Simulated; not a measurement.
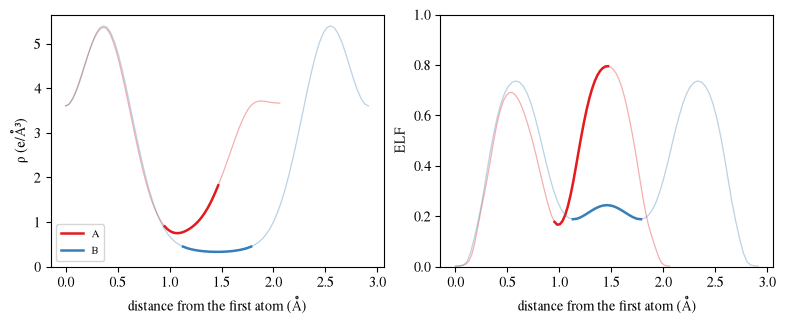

The picture shows: W3N4. Valence electron density and electron localisation function along straight lines between neighbouring atoms. Thin, pale parts lie inside the atomic spheres.

Space group Pm-3m.

All numbers below come from an electronic-structure code, DFT PBE, plane waves, PAW.

In a PAW calculation such maps are meaningful between the atoms, not at the nuclei.

Q: Which curve belongs to which contact (W–N and W–W)? The first atom named is at distance zero.

A: Curve A: W–N (2.06 Å): ρ at the midpoint is about 0.77 e/Å³; the ELF peaks at about 0.80 in the valence shell of N, 0.6 Å from its nucleus, and is about 0.20 at the midpoint. Curve B: W–W (2.91 Å): ρ is about 0.33 e/Å³ halfway; the ELF is about 0.25 at the midpoint (no shared electron pair shows on this line).

Run time: the run behind this (7 atoms in its input) needed 5.9 s of wall time on one thread of Arm Neoverse N1. The host was shared with other jobs. The program was a development build.
